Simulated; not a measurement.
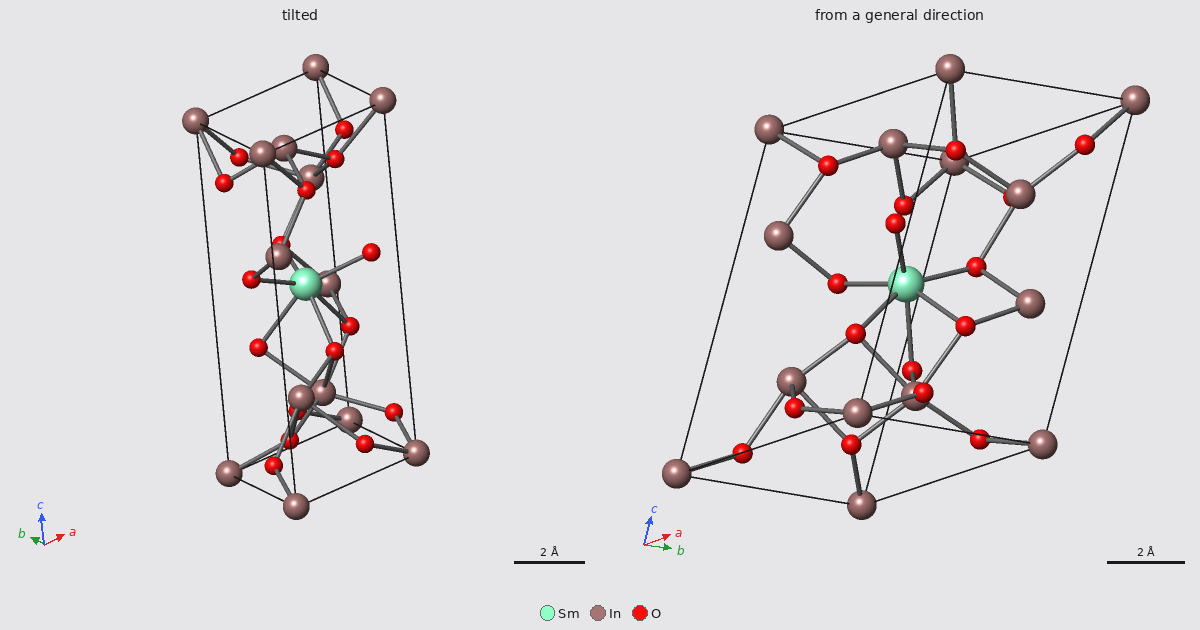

Structure drawing (ball-and-stick), viewed slightly off an axis and from a general direction. The parallelepiped is the supercell. The host is In₂O₃, in a cell of 20 sites, and the cell is neutral.

Question: Which defect is modelled here, and what are its neighbours?

Answer: Samarium on an indium site (a substitutional impurity). It is bonded to six O at about 2.2 to 2.4 Å. Not all metal-metal contacts are counted.

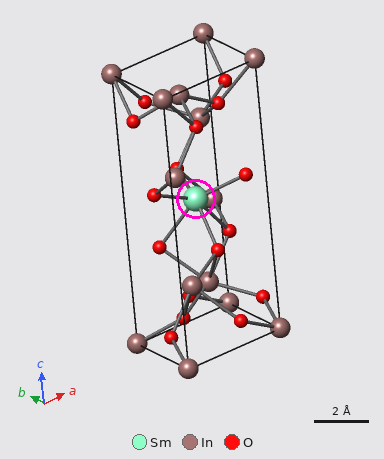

The same cell with a ring at the defect's site.

The atoms were relaxed in the host's cell with DFT PBEsol+U, scalar-relativistic, plane waves, PAW.

The PBEsol+U relaxation behind this (20 atoms in its input) took 4.8 min of wall time on 8 threads of Arm Neoverse V1, with a peak memory of 1.9 GiB. The machine was shared, so the time is rough. The program was a development build.
